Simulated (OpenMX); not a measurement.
## A series of single points on Ag$_{2}$S

System: Ag$_{2}$S (Fm-3m, 3 atoms in the cell).
Method: Kohn-Sham DFT of a periodic cell, PBE, OpenMX 2013 PBE set, no spin polarisation (OpenMX 3.8.5).

The 7 runs differ only in the geometry, by an even scaling of the cell at fixed fractional positions. The structure derives from a Materials Project entry.

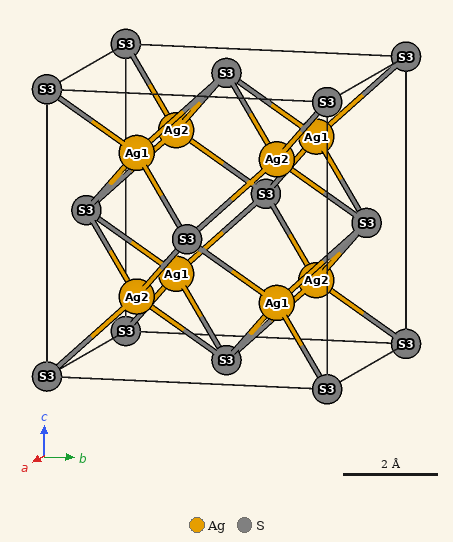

Figure 1. The structure of run 4 (ball-and-stick view of the cell 4 times as large as that of the calculation, set on its symmetry axes, seen slightly off an axis; atoms are numbered from 1 in the order of the input).

## Input of run 4
```
System.CurrrentDirectory             ./
System.Name                          Ag2S
DATA.PATH                            ./DFT_DATA13
level.of.stdout                      1
level.of.fileout                     0
Species.Number                       2
<Definition.of.Atomic.Species
  Ag  Ag7.0-s3p2d2           Ag_PBE13
  S   S7.0-s2p2d1f1          S_PBE13
Definition.of.Atomic.Species>

Atoms.Number                         3
Atoms.SpeciesAndCoordinates.Unit     FRAC
<Atoms.SpeciesAndCoordinates
    1  Ag    0.2500000000    0.2500000000    0.2500000000   8.500  8.500
    2  Ag    0.7500000000    0.7500000000    0.7500000000   8.500  8.500
    3  S     0.0000000000    0.0000000000    0.0000000000   3.000  3.000
Atoms.SpeciesAndCoordinates>

Atoms.UnitVectors.Unit               Ang
<Atoms.UnitVectors
     0.0000000000    3.1239880000    3.1239880000
     3.1239880000    0.0000000000    3.1239880000
     3.1239880000    3.1239880000    0.0000000000
Atoms.UnitVectors>

scf.XcType                           GGA-PBE
scf.SpinPolarization                 off
scf.ElectronicTemperature            580.226
scf.energycutoff                     400.0
scf.maxIter                          100
scf.EigenvalueSolver                 band
scf.Kgrid                            7 7 7
scf.Mixing.Type                      rmm-diisk
scf.Init.Mixing.Weight               0.05
scf.Min.Mixing.Weight                0.001
scf.Max.Mixing.Weight                0.3
scf.Mixing.History                   25
scf.Mixing.StartPulay                8
scf.criterion                        1.0e-8
scf.stress.tensor                    on
MD.Type                              nomd
```

Command:
```bash
openmx Ag2S.dat -nt 1 > Ag2S.std
```

Lattice vectors (Å) and fractional positions of run 4:
```
   0.000000    3.123988    3.123988
   3.123988    0.000000    3.123988
   3.123988    3.123988    0.000000
Ag  0.250000  0.250000  0.250000
Ag  0.750000  0.750000  0.750000
S   0.000000  0.000000  0.000000
```

Run 3 has the same physical settings and fractional positions; its lattice vectors (Å) are:
```
   0.000000    3.103021    3.103021
   3.103021    0.000000    3.103021
   3.103021    3.103021    0.000000
```

## Results, with one run withheld

```tsv
run	volume per atom (Å³)	free energy per atom, from the lowest run given (meV)
1	19.106	29.43
2	19.512	15.74
3	19.919	?
4	20.325	1.47
5	20.732	0.00
6	21.138	1.51
7	21.545	5.85
```

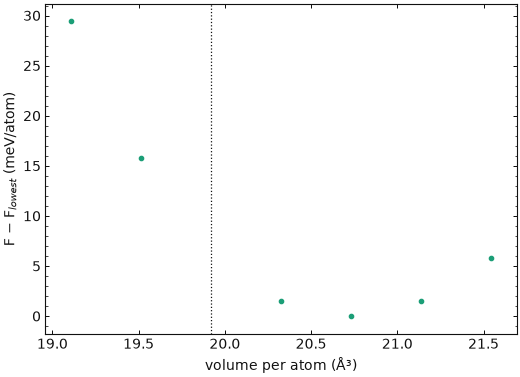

Figure 2. Free energy per atom of the runs given; the dotted line marks run 3.

Fit the runs given and predict run 3.

A cubic polynomial in V^(−2/3) (the Birch–Murnaghan form), fitted to the 6 runs given, misses them by at most 0.04 meV per atom. With x = V^(−2/3) − 0.13411 Å⁻², it reads F = 1.2263 + 1639.8 x + 5.3445e+05 x² + 3.1682e+06 x³ (meV per atom). At run 3 it gives 6.59 meV per atom, and the run itself gives 6.51. The fit has its minimum at 20.721 Å³ per atom, where V d²F/dV² gives 62.8 GPa: the bulk modulus at this level, since symmetry fixes the shape and the positions.

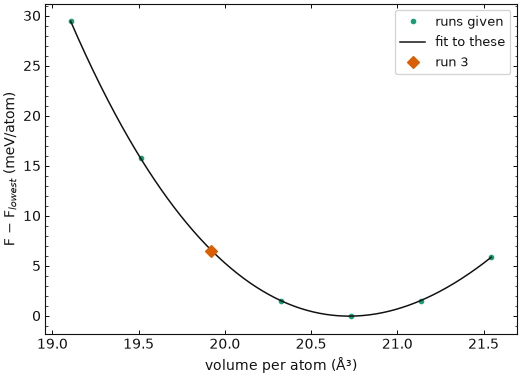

Figure 3. The fit and the withheld run.

## Some lines of the output (run 3)
```
[...]
  Cell_Volume =    403.255825127085 (Bohr^3)
        Total energy (Hartree) at MD = 1
   kloop=0
   kloop=1
   kloop=171
```

Notes: With a small basis of atomic orbitals these values can differ much from converged plane-wave results.

Timing: 7 timed runs behind this (PBE single point; inputs of 3 atoms) took 99 s to 1.9 min of wall time each (median 1.7 min), on one thread of Arm Neoverse V1. The hosts were shared with other jobs.
